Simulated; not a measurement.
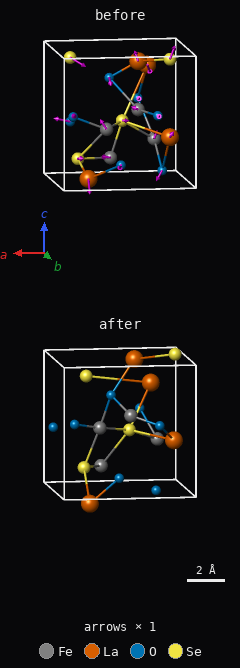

The structure of an amorphous cell of composition La2Fe2Se2O3 (coarse preliminary run) before (top) and after (bottom) a relaxation, at one scale. The purple arrows give the displacements, at their true length.

The picture is a ball-and-stick view of the cell of the calculation, seen from a free direction.

These are results of DFT PBE, scalar-relativistic, plane waves, PAW, not measurements. Set-up: plane-wave cutoff 420 eV; k-point mesh 1 × 1 × 1; occupations gaussian; smearing width 0.1 eV; collinear spin; atoms relaxed in a fixed cell; force threshold 0.3 eV/Å; at most 10 steps.

### What changed between the two?

The relaxation stopped without meeting its thresholds, so the last structure isn't shown to be converged. It used up its limit of 10 steps. The energy falls by 999 meV per atom in 9 geometry steps. Largest force component: 7.5 eV/Å at the start, 0.8 eV/Å at the end. The atom that moves furthest is a Se atom (1.08 Å along [−3 2 −2]). By element the largest moves are Se 1.08 Å, La 1.03 Å, O 0.99 Å, Fe 0.78 Å. The cell doesn't change. Among the contacts that change: Fe–La 3.045 → 4.443 Å, Se–Se 3.026 → 4.210 Å, Fe–O 2.844 → 1.708 Å, Fe–La 4.272 → 3.173 Å. New near contacts form, among them: Fe–O (2.83 → 2.05 Å), Fe–O (2.84 → 1.71 Å), La–O (3.45 → 2.76 Å), La–O (3.52 → 2.62 Å). Near contacts open, among them: Fe–O (2.18 → 3.21 Å), La–O (2.72 → 3.60 Å). Among the angles between lasting bonds that change: La–O–La 77.6° → 124.6°, O–Fe–Se 123.6° → 170.5°, O–La–Se 127.9° → 82.7°.

Limits of the set-up: the periodic images lie only 7.3 Å apart, so the values are limited by the cell's size.

A run of the PBE relaxation behind this (18 atoms in its input) lasted 33 s of wall time on 8 threads of Intel Xeon Platinum 8259CL (Skylake/Cascade Lake), with a peak memory of 0.81 GiB. The command was `dft run input.yaml --threads 8 --pin off --max-ram 14336MiB --backend cpu --events-out ev --progress --plain --runs-dir out`. The host was shared, and the program was a development build.
